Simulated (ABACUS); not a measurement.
## Energy of Li along an even scaling of the cell

System: Li (1 atom in the cell).
Method: Kohn-Sham DFT of a periodic cell, BP86, SSSP 1.3 efficiency PBE, no spin polarisation (ABACUS 3.10.1).

The 7 runs differ only in the geometry, by an even scaling of the cell at fixed fractional positions. The structure derives from an entry of the Crystallography Open Database.

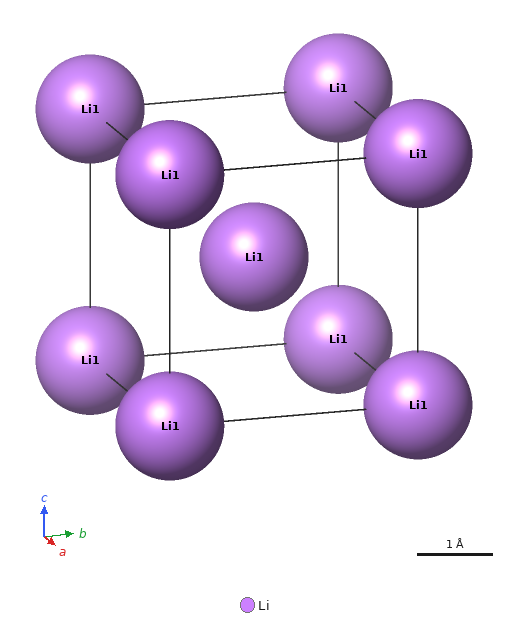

Figure 1. The structure of run 4 (spheres-only view of the cell 2 times as large as that of the calculation, set on its symmetry axes, seen slightly off an axis; atoms are numbered from 1 in the order of the input).

### Input of run 4
```python
"""ABACUS run from a structure file: ASE reads it, the script writes STRU, KPT and INPUT."""
import re
import subprocess
from ase.io import read
from ase.units import Bohr

atoms = read("Li.cif")
atoms = atoms[(-atoms.numbers).argsort(kind="stable")]  # ABACUS lists atoms element by element
pseudo = {'Li': 'li_pbe_v1.4.uspp.F.UPF'}
orbital = {}
magmoms = None
kmesh = [9, 9, 9]
params = {
    'suffix': 'Li',
    'calculation': 'scf',
    'basis_type': 'pw',
    'pseudo_dir': './',
    'symmetry': 1,
    'dft_functional': 'GGA_X_B88+GGA_C_P86',
    'ecutwfc': 55,
    'pseudo_rcut': 10,
    'nspin': 1,
    'nbands': 6,
    'ks_solver': 'dav',
    'smearing_method': 'fd',
    'smearing_sigma': 0.00367493,
    'scf_thr': 1e-08,
    'scf_nmax': 100,
    'mixing_type': 'broyden',
    'mixing_beta': 0.7,
    'cal_force': 1,
    'cal_stress': 1,
    'ecutrho': 440,
    'kpar': 4,
}

symbols = atoms.get_chemical_symbols()
elements = list(dict.fromkeys(symbols))
lines = ["ATOMIC_SPECIES"] + [f"{e} {atoms.get_masses()[symbols.index(e)]:.4f} {pseudo[e]}" for e in elements]
if orbital:
    lines += ["", "NUMERICAL_ORBITAL"] + [orbital[e] for e in elements]
lines += ["", "LATTICE_CONSTANT", f"{1 / Bohr:.10f}", "", "LATTICE_VECTORS"]
lines += [" ".join(f"{x:.10f}" for x in v) for v in atoms.cell]
lines += ["", "ATOMIC_POSITIONS", "Direct"]
for e in elements:
    lines += ["", e, "0.0", str(symbols.count(e))]
    for i, p in enumerate(atoms.get_scaled_positions(wrap=False)):
        if symbols[i] == e:
            mag = "" if magmoms is None else " mag " + " ".join(str(x) for x in (magmoms[i] if isinstance(magmoms[i], list) else [magmoms[i]]))
            lines.append(" ".join(f"{x:.10f}" for x in p) + " 1 1 1" + mag)
open("STRU", "w").write("\n".join(lines) + "\n")
open("KPT", "w").write("K_POINTS\n0\nGamma\n%d %d %d 0 0 0\n" % tuple(kmesh))
open("INPUT", "w").write("INPUT_PARAMETERS\n" + "".join(f"{k:<20s}{v}\n" for k, v in params.items()))

done = subprocess.run(['mpirun', '-np', '4', 'abacus'])
if done.returncode:
    raise SystemExit(done.returncode)
log = open("OUT.Li/running_scf.log").read()
print("final energy (eV):", re.findall(r"FINAL_ETOT_IS (\S+)", log))
```

### File Li.cif of run 4
```
data_Li
_cell_length_a 3.03914295
_cell_length_b 3.03914295
_cell_length_c 3.03914295
_cell_angle_alpha 109.47122063
_cell_angle_beta 109.47122063
_cell_angle_gamma 109.47122063
_space_group_name_H-M_alt 'P1'
_space_group_name_Hall 'P 1'
_space_group_IT_number 1
loop_
_space_group_symop_operation_xyz
'x,y,z'
loop_
_atom_site_label
_atom_site_type_symbol
_atom_site_symmetry_multiplicity
_atom_site_Wyckoff_symbol
_atom_site_fract_x
_atom_site_fract_y
_atom_site_fract_z
_atom_site_occupancy
Li1 Li 1 a 0.0000000000 0.0000000000 0.0000000000 1
```

### File INPUT of run 4
```
INPUT_PARAMETERS
suffix              Li
calculation         scf
basis_type          pw
pseudo_dir          ./
symmetry            1
dft_functional      GGA_X_B88+GGA_C_P86
ecutwfc             55
pseudo_rcut         10
nspin               1
nbands              6
ks_solver           dav
smearing_method     fd
smearing_sigma      0.00367493
scf_thr             1e-08
scf_nmax            100
mixing_type         broyden
mixing_beta         0.7
cal_force           1
cal_stress          1
ecutrho             440
kpar                4
```

### File STRU of run 4
```
ATOMIC_SPECIES
Li 6.9400 li_pbe_v1.4.uspp.F.UPF

LATTICE_CONSTANT
1.8897261258

LATTICE_VECTORS
3.0391429500 0.0000000000 0.0000000000
-1.0130476498 2.8653314520 0.0000000000
-1.0130476498 -1.4326657255 2.4814498280

ATOMIC_POSITIONS
Direct

Li
0.0
1
0.0000000000 0.0000000000 0.0000000000 1 1 1
```

### File KPT of run 4
```
K_POINTS
0
Gamma
9 9 9 0 0 0
```

Command:
```bash
OMP_NUM_THREADS=1 python run_abacus.py > log
```

Run 6 has the same physical settings and fractional positions; its lattice vectors (Å) are:
```
   3.079136    0.000000    0.000000
  -1.026379    2.903038    0.000000
  -1.026379   -1.451519    2.514104
```

### Results, with one run withheld

| run | volume per atom (Å³) | free energy per atom, from the lowest run given (meV) | pressure (GPa) |
| --- | --- | --- | --- |
| 1 | 20.312 | 0.27 | 0.23 |
| 2 | 20.744 | 0.00 | −0.05 |
| 3 | 21.177 | 0.45 | −0.31 |
| 4 | 21.609 | 1.59 | −0.55 |
| 5 | 22.041 | 3.33 | −0.76 |
| 6 | 22.473 | ? | ? |
| 7 | 22.905 | 8.39 | −1.14 |

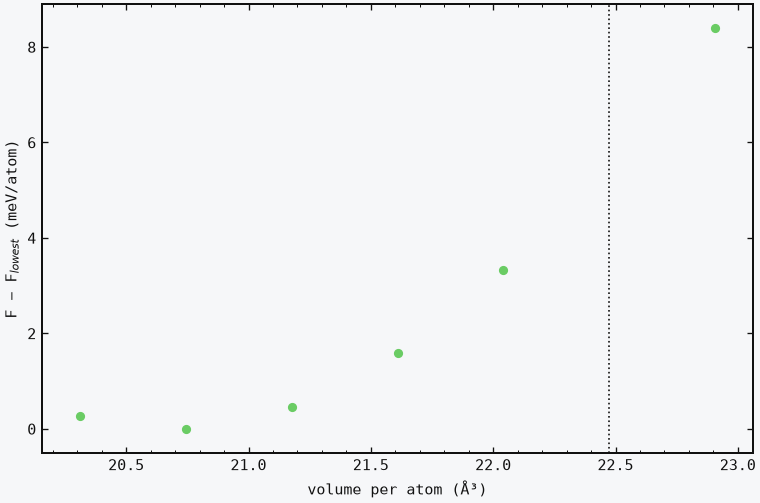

Figure 2. Free energy per atom of the runs given; the dotted line marks run 6.

Fit the runs given and predict run 6.

A cubic polynomial in V^(−2/3) (the Birch–Murnaghan form), fitted to the 6 runs given, misses them by at most 0.01 meV per atom. With x = V^(−2/3) − 0.12959 Å⁻², it reads F = 1.06 − 688.34 x + 1.1043e+05 x² − 50809 x³ (meV per atom). At run 6 it gives 5.61 meV per atom, and the run itself gives 5.64. The slope of the fit gives a pressure −dF/dV of −0.94 GPa there, and the run prints −0.96 GPa. The fit has its minimum at 20.684 Å³ per atom, where V d²F/dV² gives 13.3 GPa: the bulk modulus at this level, since symmetry fixes the shape and the positions.

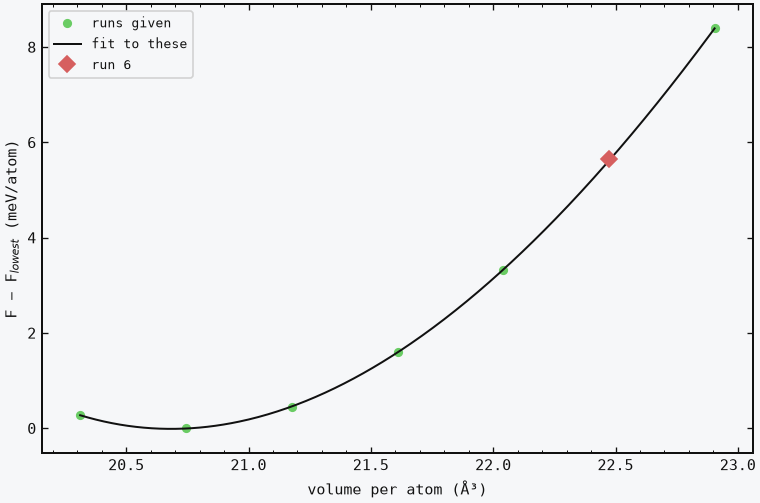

Figure 3. The fit and the withheld run.

### Some lines of the output (run 6)
```
[...]
                          Volume (Bohr^3) = 151.657
                             Volume (A^3) = 22.4732
 E_Fermi        0.0894317925         1.2167819605
 E_Fermi        0.0603063483         0.8205099619
 E_Fermi        0.0482694831         0.6567400097
 E_Fermi        0.0473158961         0.6437657936
 E_Fermi        0.0470609866         0.6402975713
 E_KS(sigma->0) -14.4963791432       -197.2333567163
 E_Fermi        0.0470898316         0.6406900281
 final etot is -197.235914 eV
 EFERMI = 0.64069002811 eV
 TOTAL-PRESSURE: -9.611338 KBAR
 !FINAL_ETOT_IS -197.2359140025439501 eV
```

Timing: 7 timed runs behind this (BP86 equation of state) took 2 to 3 s of wall time each (median 2.5 s), on 4 MPI ranks of Intel Xeon 6975P-C (Granite Rapids). The hosts were shared with other jobs.
